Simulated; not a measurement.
CsEuCl3

```
CELL_PARAMETERS angstrom
-5.67925 5.67925 5.67838
5.67925 -5.67925 5.67838
5.67925 5.67925 -5.67838
ATOMIC_POSITIONS crystal
Cs 0.00056 0.50056 0.50000
Cs 0.50056 0.00056 0.50000
Cs 0.50056 0.50056 0.00000
Cs 0.00056 0.00056 0.00000
Eu 0.49873 0.49873 0.50000
Eu 0.99873 0.99873 0.50000
Eu 0.99873 0.49873 0.00000
Eu 0.49873 0.99873 0.00000
Cl 0.74849 0.74849 0.50000
Cl 0.24849 0.24849 0.50000
Cl 0.24849 0.74849 0.00000
Cl 0.74849 0.24849 0.00000
Cl 0.49761 0.24761 0.25000
Cl 0.99761 0.74761 0.25000
Cl 0.99761 0.24761 0.75000
Cl 0.49761 0.74761 0.75000
Cl 0.24761 0.49761 0.25000
Cl 0.74761 0.99761 0.25000
Cl 0.74761 0.49761 0.75000
Cl 0.24761 0.99761 0.75000
```

Space group P4mm; no Hubbard U on the f states and no spin–orbit coupling; spin-polarised.

Level of theory: DFT PBE, scalar-relativistic, plane waves, PAW.

Core electrons are frozen (PAW), and the valence fields are smoothed inside the atomic spheres.

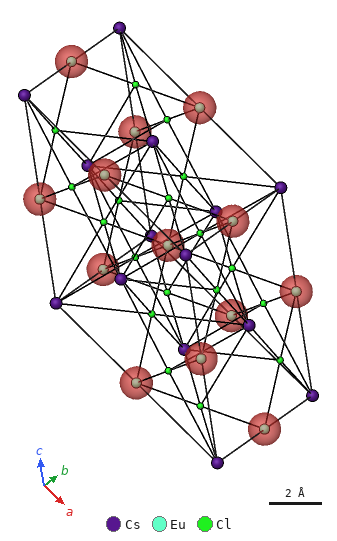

Figure 1. Isosurface of the spin density at +1.5 e/Å³ (red), seen slightly off an axis. Sticks mark near contacts.

**Where is the spin, and how is it ordered?**

The spin density sits on Eu: +6.8 μB (×4) in one cell of 20 atoms: parallel moments (a ferromagnetic arrangement) in this solution. The cell of the calculation (20 atoms) carries 28.0 μB of net spin moment.

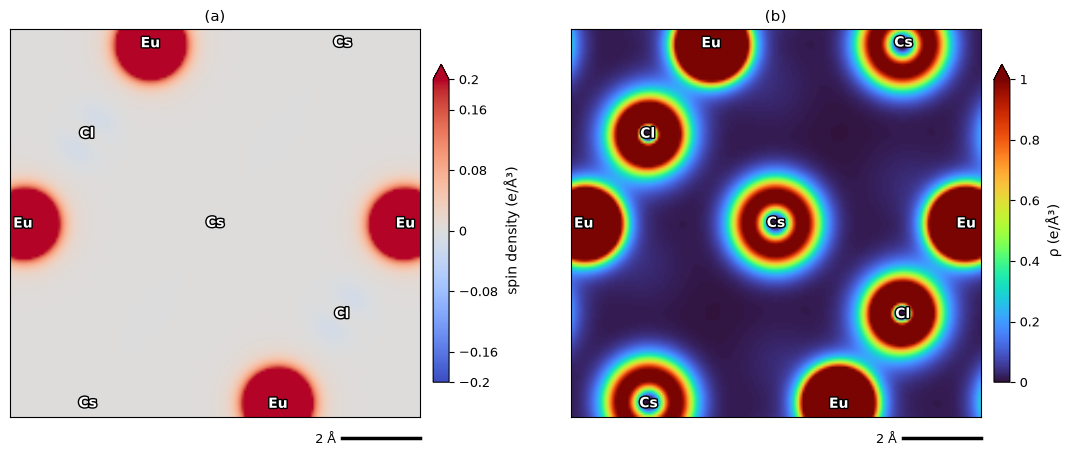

Figure 2. (a) spin density; (b) valence pseudo-density on the (001) plane of the calculation cell.

**Interpret the plot.**

- The section cuts through Cs, Eu and Cl sites.
- Eu–Cl (2.84 Å): ρ at the midpoint is about 0.23 e/Å³.
- Cs–Cl (4.02 Å): the density is about 0.03 e/Å³ at the midpoint.
- Between the atoms the lowest density in this plane is 0.004 e/Å³.

**Does the calculation make it a metal, or give it a gap?**

It is gapped, with a Kohn–Sham gap of 1.2 eV on the k-point mesh (the band edges may lie off the mesh, which would make the gap smaller).

Cost: the PBE single point behind this (20 atoms in its input) took 24 s of wall time on 8 threads of Intel Xeon Platinum 8488C (Sapphire Rapids), with a peak memory of 2.9 GiB. The command was `dft run input.yaml --threads 8 --pin off --max-ram 14336MiB --backend cpu --events-out ev --progress --plain --runs-dir out`. The host was shared with other jobs. The program was a development build.
